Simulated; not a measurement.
# YbO: moment against volume, part 2 of 3

Aim: scale the cell of YbO and follow its moments, with and without spin polarisation. Methods of the runs shown: PAW.

DFT PBE; a database cell (COD). The steps go on from the part before.

**9. Volume scaled by 0.82, no spin polarisation, PAW**

File input.yaml:

```yaml
crystal:
  lattice:
    - [0.0, 2.2744560944, 2.2744560944]
    - [2.2744560944, 0.0, 2.2744560944]
    - [2.2744560944, 2.2744560944, 0.0]
  atoms:
    - { symbol: Yb, position: [0.0, 0.0, 0.0] }
    - { symbol: O, position: [0.5, 0.5, 0.5] }
kpoints:
  mp_grid: { grid: [14, 14, 14] }
scf:
  occupations: { method: fermi_dirac, width: 0.1 }
hamiltonian:
  xc: pbe
  pseudopotentials: { kind: paw }
output:
  forces: true
  stress: true
  eigenvalues: true
```

On the command line:

```sh
$ dft run input.yaml --threads 1 --pin off --max-ram 3072MiB --backend cpu --events-out ev --progress --plain --runs-dir out
```

Output, shortened:

```text
[...]
Pseudopotentials: kind: paw
Pseudopotential: Yb, paw, valence charge 24, recommended cutoff 420 eV (normal)
Pseudopotential: O, paw, valence charge 6, recommended cutoff 420 eV (normal)
Functional definition: PBE
[...]
Crystal: 2 atoms, lattice volume = 23.532 Å³
Basis set: ecut = 420 eV, 459 PW (Γ), exchange–correlation on 48×48×48 points (8 copies of the dense FFT grid, shifted against one another)
[...]
--- Stress (GPa, compression-positive) ---
       29.753898       0.000000       0.000000
        0.000000      29.753898       0.000000
        0.000000      -0.000000      29.753898
  P = ⅓ Tr σ = 29.7539 GPa (297.539 kbar)
--- Band table (eV; the first three rows and the last of 104) ---
  k-point 0: bands = ["-30.8878", "-2.7510", "-2.7510", "-2.7510", "-0.0423", "15.6975", "15.6975", "15.6975", "19.8110", "20.2523", "20.2523", "20.2523", "20.6108", "20.6108", "20.6108", "21.3548", "23.1257", "23.1257", "23.1257"]
[...]
```

It took 2.1 s on 1 thread of Intel Xeon Platinum 8488C (Sapphire Rapids), shared host; peak memory 0.39 GiB.

In short: pressure 29.75 GPa; no gap.

**10. Volume scaled by 0.88, PAW**

File input.yaml:

```yaml
crystal:
  lattice:
    - [0.0, 2.3286300505, 2.3286300505]
    - [2.3286300505, 0.0, 2.3286300505]
    - [2.3286300505, 2.3286300505, 0.0]
  atoms:
    - { symbol: Yb, position: [0.0, 0.0, 0.0], spin: 1.0 }
    - { symbol: O, position: [0.5, 0.5, 0.5] }
magnetization:
  spin_polarized: true
kpoints:
  mp_grid: { grid: [14, 14, 14] }
scf:
  occupations: { method: fermi_dirac, width: 0.1 }
hamiltonian:
  xc: pbe
  pseudopotentials: { kind: paw }
output:
  forces: true
  stress: true
  eigenvalues: true
  populations: true
```

On the command line:

```sh
$ dft run input.yaml --threads 1 --pin off --max-ram 3072MiB --backend cpu --events-out ev --progress --plain --runs-dir out
```

Output, shortened:

```text
Warning: where an SCF of this run starts from atoms to list the orders of its open shells, Yb (site 0, from 0) starts with 0.44 μB on its 4f shell and 0.44 μB on its 5d shell, in the place of the 1.00 μB that the deck gives it: its open shells can hold no more by Hund's first rule. To [...]
Yb: projections on atomic orbitals take those of the free atom [Kr 4d10] 4f14 5s2 5p6 5d0 6s2, of charge +0.00 (hamiltonian.pseudopotentials.projection_atoms); the dataset's partial waves leave at most 1.5e-4 of an orbital's norm unspanned inside its sphere
[...]
Pseudopotentials: kind: paw
Pseudopotential: Yb, paw, valence charge 24, recommended cutoff 420 eV (normal)
[...]
WARN: the starting moments were not kept: the SCF closed with an absolute magnetisation of 1.3e-6 μB, where they sum to 1 μB in size (1 site). That is at most 0.1 of that sum. Measured as dr2_m measures the in/out step, that magnetisation stands 1.4e-12 eV from none, at or under the [...]
  atom   1  Yb    -0.00000000    -0.00000000     0.00000000
  atom   2  O      0.00000000    -0.00000000    -0.00000000
[...]
--- Stress (GPa, compression-positive) ---
       14.811519       0.000000       0.000000
        0.000000      14.811519      -0.000000
        0.000000      -0.000000      14.811519
  P = ⅓ Tr σ = 14.8115 GPa (148.115 kbar)
--- Band table (eV; the first three rows and the last of 208) ---
  k-point 0 ↑: bands = ["-32.3481", "-4.3135", "-4.3135", "-4.3135", "-1.1941", "14.4186", "14.4186", "14.4186", "18.4384", "18.8254", "18.8254", "18.8254", "19.1257", "19.1257", "19.1257", "19.3861", "21.6876", "21.6876", "21.6876", "24.4186"]
[...]
--- Löwdin populations: 2 sites ---
  site symbol       q [e]    m [muB]
     0     Yb     23.5585    -0.0000
     1      O      6.4153    -0.0000
  spilling = 0.000875 (of n_electrons = 30.000000)
```

It took 8 s on 1 thread of Intel Xeon Platinum 8488C (Sapphire Rapids), shared host; peak memory 0.44 GiB.

Read from it: total moment 0.00 μB; site moments Yb1 0.00, O2 0.00 μB; pressure 14.81 GPa; no gap.

**11. Volume scaled by 0.88, no spin polarisation, PAW**

Edit input.yaml of step 10 so:

```diff
@@ -6,6 +6,4 @@
   atoms:
-    - { symbol: Yb, position: [0.0, 0.0, 0.0], spin: 1.0 }
+    - { symbol: Yb, position: [0.0, 0.0, 0.0] }
     - { symbol: O, position: [0.5, 0.5, 0.5] }
-magnetization:
-  spin_polarized: true
 kpoints:
@@ -21,2 +19 @@
   eigenvalues: true
-  populations: true
```

On the command line:

```sh
$ dft run input.yaml --threads 1 --pin off --max-ram 3072MiB --backend cpu --events-out ev --progress --plain --runs-dir out
```

Output, shortened:

```text
[...]
Pseudopotentials: kind: paw
Pseudopotential: Yb, paw, valence charge 24, recommended cutoff 420 eV (normal)
Pseudopotential: O, paw, valence charge 6, recommended cutoff 420 eV (normal)
Functional definition: PBE
[...]
Crystal: 2 atoms, lattice volume = 25.254 Å³
Basis set: ecut = 420 eV, 531 PW (Γ), exchange–correlation on 48×48×48 points (8 copies of the dense FFT grid, shifted against one another)
[...]
--- Stress (GPa, compression-positive) ---
       14.809868      -0.000000       0.000000
       -0.000000      14.809868      -0.000000
        0.000000      -0.000000      14.809868
  P = ⅓ Tr σ = 14.8099 GPa (148.099 kbar)
--- Band table (eV; the first three rows and the last of 104) ---
  k-point 0: bands = ["-32.3480", "-4.3135", "-4.3135", "-4.3135", "-1.1941", "14.4186", "14.4186", "14.4186", "18.4385", "18.8256", "18.8256", "18.8256", "19.1259", "19.1259", "19.1259", "19.3861", "21.6876", "21.6876", "21.6876"]
[...]
```

It took 2.9 s on 1 thread of Intel Xeon Platinum 8488C (Sapphire Rapids), shared host; peak memory 0.38 GiB.

In short: pressure 14.81 GPa; no gap.

**12. Volume scaled by 0.94, PAW**

File input.yaml:

```yaml
crystal:
  lattice:
    - [0.0, 2.3803942442, 2.3803942442]
    - [2.3803942442, 0.0, 2.3803942442]
    - [2.3803942442, 2.3803942442, 0.0]
  atoms:
    - { symbol: Yb, position: [0.0, 0.0, 0.0], spin: 1.0 }
    - { symbol: O, position: [0.5, 0.5, 0.5] }
magnetization:
  spin_polarized: true
kpoints:
  mp_grid: { grid: [14, 14, 14] }
scf:
  occupations: { method: fermi_dirac, width: 0.1 }
hamiltonian:
  xc: pbe
  pseudopotentials: { kind: paw }
output:
  forces: true
  stress: true
  eigenvalues: true
  populations: true
```

On the command line:

```sh
$ dft run input.yaml --threads 1 --pin off --max-ram 3072MiB --backend cpu --events-out ev --progress --plain --runs-dir out
```

Output, shortened:

```text
Warning: where an SCF of this run starts from atoms to list the orders of its open shells, Yb (site 0, from 0) starts with 0.44 μB on its 4f shell and 0.44 μB on its 5d shell, in the place of the 1.00 μB that the deck gives it: its open shells can hold no more by Hund's first rule. To [...]
Yb: projections on atomic orbitals take those of the free atom [Kr 4d10] 4f14 5s2 5p6 5d0 6s2, of charge +0.00 (hamiltonian.pseudopotentials.projection_atoms); the dataset's partial waves leave at most 1.5e-4 of an orbital's norm unspanned inside its sphere
[...]
Pseudopotentials: kind: paw
Pseudopotential: Yb, paw, valence charge 24, recommended cutoff 420 eV (normal)
[...]
WARN: the starting moments were not kept: the SCF closed with an absolute magnetisation of 2.2e-6 μB, where they sum to 1 μB in size (1 site). That is at most 0.1 of that sum. Measured as dr2_m measures the in/out step, that magnetisation stands 1.2e-12 eV from none, at or under the [...]
  atom   1  Yb    -0.00000000     0.00000000     0.00000000
  atom   2  O      0.00000000    -0.00000000    -0.00000000
[...]
--- Stress (GPa, compression-positive) ---
        4.520771       0.000000      -0.000000
        0.000000       4.520771       0.000000
       -0.000000       0.000000       4.520771
  P = ⅓ Tr σ = 4.5208 GPa (45.208 kbar)
--- Band table (eV; the first three rows and the last of 208) ---
  k-point 0 ↑: bands = ["-33.6510", "-5.6955", "-5.6955", "-5.6955", "-2.1887", "13.3048", "13.3048", "13.3048", "17.2201", "17.5619", "17.5619", "17.5619", "17.6802", "17.8170", "17.8170", "17.8170", "20.4155", "20.4155", "20.4155", "22.9793"]
[...]
--- Löwdin populations: 2 sites ---
  site symbol       q [e]    m [muB]
     0     Yb     23.5206    -0.0000
     1      O      6.4507     0.0000
  spilling = 0.000956 (of n_electrons = 30.000000)
```

Run time: 7.8 s. Hardware: 1 thread of Intel Xeon Platinum 8488C (Sapphire Rapids), shared host; peak memory 0.45 GiB.

Read from it: total moment 0.00 μB; site moments Yb1 0.00, O2 0.00 μB; pressure 4.52 GPa; no gap.

**13. Volume scaled by 0.94, no spin polarisation, PAW**

Edit input.yaml of step 12 so:

```diff
@@ -6,6 +6,4 @@
   atoms:
-    - { symbol: Yb, position: [0.0, 0.0, 0.0], spin: 1.0 }
+    - { symbol: Yb, position: [0.0, 0.0, 0.0] }
     - { symbol: O, position: [0.5, 0.5, 0.5] }
-magnetization:
-  spin_polarized: true
 kpoints:
@@ -21,2 +19 @@
   eigenvalues: true
-  populations: true
```

On the command line:

```sh
$ dft run input.yaml --threads 1 --pin off --max-ram 3072MiB --backend cpu --events-out ev --progress --plain --runs-dir out
```

Output, shortened:

```text
[...]
Pseudopotentials: kind: paw
Pseudopotential: Yb, paw, valence charge 24, recommended cutoff 420 eV (normal)
Pseudopotential: O, paw, valence charge 6, recommended cutoff 420 eV (normal)
Functional definition: PBE
[...]
Crystal: 2 atoms, lattice volume = 26.976 Å³
Basis set: ecut = 420 eV, 531 PW (Γ), exchange–correlation on 48×48×48 points (8 copies of the dense FFT grid, shifted against one another)
[...]
--- Stress (GPa, compression-positive) ---
        4.524222       0.000000       0.000000
       -0.000000       4.524222      -0.000000
       -0.000000      -0.000000       4.524222
  P = ⅓ Tr σ = 4.5242 GPa (45.242 kbar)
--- Band table (eV; the first three rows and the last of 104) ---
  k-point 0: bands = ["-33.6513", "-5.6957", "-5.6957", "-5.6957", "-2.1887", "13.3048", "13.3048", "13.3048", "17.2197", "17.5615", "17.5615", "17.5615", "17.6801", "17.8166", "17.8166", "17.8166", "20.4154", "20.4154", "20.4154"]
[...]
```

It took 2.5 s on 1 thread of Intel Xeon Platinum 8488C (Sapphire Rapids), shared host; peak memory 0.39 GiB.

Result: pressure 4.52 GPa; no gap.

**14. Volume scaled by 1.06, PAW**

File input.yaml:

```yaml
crystal:
  lattice:
    - [0.0, 2.4776591585, 2.4776591585]
    - [2.4776591585, 0.0, 2.4776591585]
    - [2.4776591585, 2.4776591585, 0.0]
  atoms:
    - { symbol: Yb, position: [0.0, 0.0, 0.0], spin: 1.0 }
    - { symbol: O, position: [0.5, 0.5, 0.5] }
magnetization:
  spin_polarized: true
kpoints:
  mp_grid: { grid: [14, 14, 14] }
scf:
  occupations: { method: fermi_dirac, width: 0.1 }
hamiltonian:
  xc: pbe
  pseudopotentials: { kind: paw }
output:
  forces: true
  stress: true
  eigenvalues: true
  populations: true
  write_density: true
  write_potential: true
  elf: true
  volumetric_format: npy
```

On the command line:

```sh
$ dft run input.yaml --threads 1 --pin off --max-ram 3072MiB --backend cpu --events-out ev --progress --plain --runs-dir out
```

Output, shortened:

```text
Warning: where an SCF of this run starts from atoms to list the orders of its open shells, Yb (site 0, from 0) starts with 0.44 μB on its 4f shell and 0.44 μB on its 5d shell, in the place of the 1.00 μB that the deck gives it: its open shells can hold no more by Hund's first rule. To [...]
Yb: projections on atomic orbitals take those of the free atom [Kr 4d10] 4f14 5s2 5p6 5d0 6s2, of charge +0.00 (hamiltonian.pseudopotentials.projection_atoms); the dataset's partial waves leave at most 1.5e-4 of an orbital's norm unspanned inside its sphere
[...]
Pseudopotentials: kind: paw
Pseudopotential: Yb, paw, valence charge 24, recommended cutoff 420 eV (normal)
[...]
WARN: the starting moments were not kept: the SCF closed with an absolute magnetisation of 2.3e-6 μB, where they sum to 1 μB in size (1 site). That is at most 0.1 of that sum. Measured as dr2_m measures the in/out step, that magnetisation stands 4.0e-12 eV from none, at or under the [...]
  atom   1  Yb    -0.00000000     0.00000000    -0.00000000
  atom   2  O      0.00000000     0.00000000     0.00000000
[...]
--- Stress (GPa, compression-positive) ---
       -7.386207      -0.000000       0.000000
       -0.000000      -7.386207       0.000000
        0.000000      -0.000000      -7.386207
  P = ⅓ Tr σ = -7.3862 GPa (-73.862 kbar)
--- Band table (eV; the first three rows and the last of 208) ---
  k-point 0 ↑: bands = ["-35.8892", "-8.0437", "-8.0437", "-8.0437", "-3.8181", "11.4617", "11.4617", "11.4617", "14.8784", "15.1328", "15.4033", "15.4033", "15.4033", "15.5946", "15.5946", "15.5946", "18.2590", "18.2590", "18.2590", "20.5405"]
[...]
--- Löwdin populations: 2 sites ---
  site symbol       q [e]    m [muB]
     0     Yb     23.4525    -0.0000
     1      O      6.5132    -0.0000
  spilling = 0.001143 (of n_electrons = 30.000000)
```

Wall time 9.2 s (1 thread of Intel Xeon Platinum 8488C (Sapphire Rapids), shared host); peak memory 0.45 GiB.

Read from it: total moment 0.00 μB; site moments Yb1 0.00, O2 0.00 μB; pressure -7.39 GPa; no gap.

The fields are shown in the conventional cell of this run's space group, carried over from its grid by interpolation.

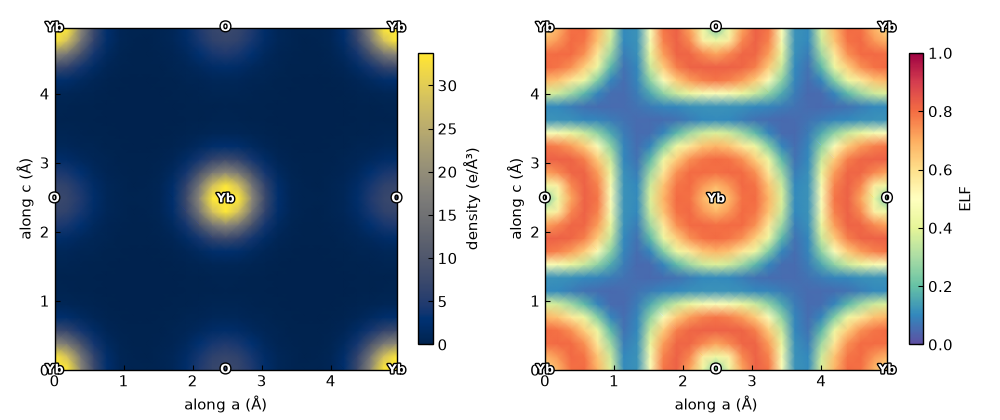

Density (left) and ELF (right) in a lattice plane of the grid's cell (edges 4.96 and 4.96 Å, at 0.000 of the third edge), which holds Yb and O. Only atoms in the plane are labelled; the density scale stops at 33.76 e/Å³. Both are smooth fields of the valence electrons: close to the nuclei they are not physical.

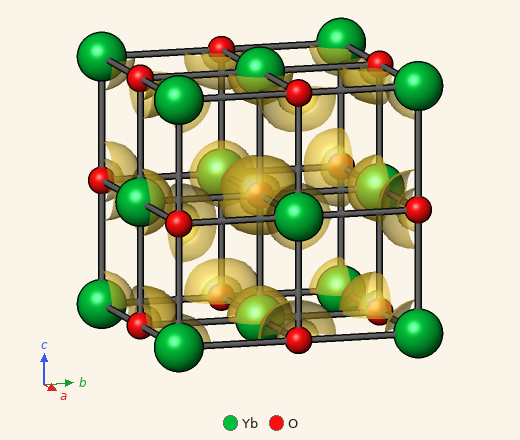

Surface of ELF = 0.76, drawn in one cell.

Maxima of ELF outside the ion cores: 0.82 in the shell around O, 0.6 Å from O.

**15. Volume scaled by 1.06, no spin polarisation, PAW**

Edit input.yaml of step 14 so:

```diff
@@ -6,6 +6,4 @@
   atoms:
-    - { symbol: Yb, position: [0.0, 0.0, 0.0], spin: 1.0 }
+    - { symbol: Yb, position: [0.0, 0.0, 0.0] }
     - { symbol: O, position: [0.5, 0.5, 0.5] }
-magnetization:
-  spin_polarized: true
 kpoints:
@@ -21,3 +19,2 @@
   eigenvalues: true
-  populations: true
   write_density: true
```

On the command line:

```sh
$ dft run input.yaml --threads 1 --pin off --max-ram 3072MiB --backend cpu --events-out ev --progress --plain --runs-dir out
```

Output, shortened:

```text
[...]
Pseudopotentials: kind: paw
Pseudopotential: Yb, paw, valence charge 24, recommended cutoff 420 eV (normal)
Pseudopotential: O, paw, valence charge 6, recommended cutoff 420 eV (normal)
Functional definition: PBE
[...]
Crystal: 2 atoms, lattice volume = 30.420 Å³
Basis set: ecut = 420 eV, 609 PW (Γ), exchange–correlation on 48×48×48 points (8 copies of the dense FFT grid, shifted against one another)
[...]
--- Stress (GPa, compression-positive) ---
       -7.387807      -0.000000      -0.000000
       -0.000000      -7.387807       0.000000
       -0.000000       0.000000      -7.387807
  P = ⅓ Tr σ = -7.3878 GPa (-73.878 kbar)
--- Band table (eV; the first three rows and the last of 104) ---
  k-point 0: bands = ["-35.8889", "-8.0434", "-8.0434", "-8.0434", "-3.8179", "11.4618", "11.4618", "11.4618", "14.8785", "15.1331", "15.4035", "15.4035", "15.4035", "15.5949", "15.5949", "15.5949", "18.2591", "18.2591", "18.2591"]
[...]
```

Run time: 2.8 s. Hardware: 1 thread of Intel Xeon Platinum 8488C (Sapphire Rapids), shared host; peak memory 0.4 GiB.

Read from it: pressure -7.39 GPa; no gap.

The fields are shown in the conventional cell of this run's space group, carried over from its grid by interpolation.

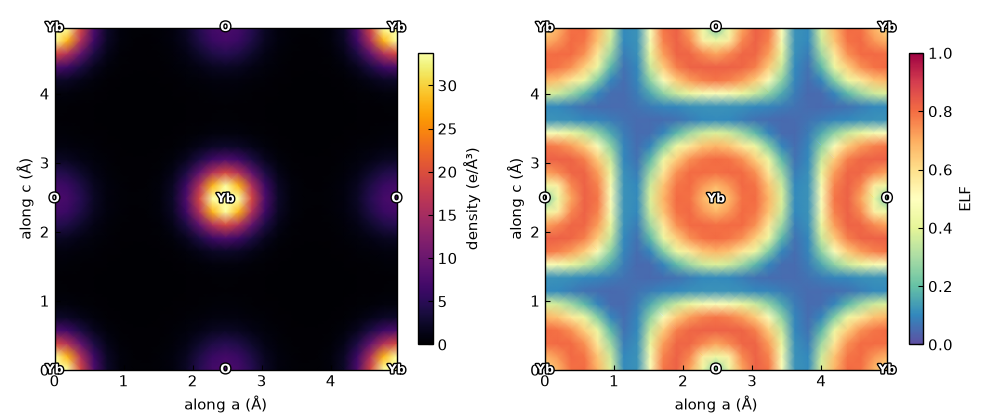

Density (left) and ELF (right) in a lattice plane of the grid's cell (edges 4.96 and 4.96 Å, at 0.000 of the third edge), which holds Yb and O. Only atoms in the plane are labelled; the density scale stops at 33.76 e/Å³. Both are smooth fields of the valence electrons: close to the nuclei they are not physical.

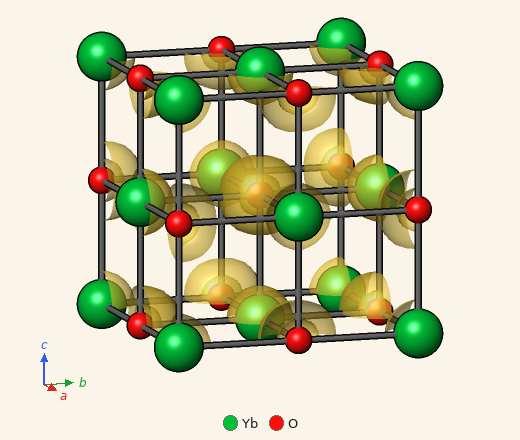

Surface of ELF = 0.76, drawn in one cell.

The highest ELF values outside the cores: 0.82 in the shell around O, 0.6 Å from O.

(Part 2 of 3 ends here.)
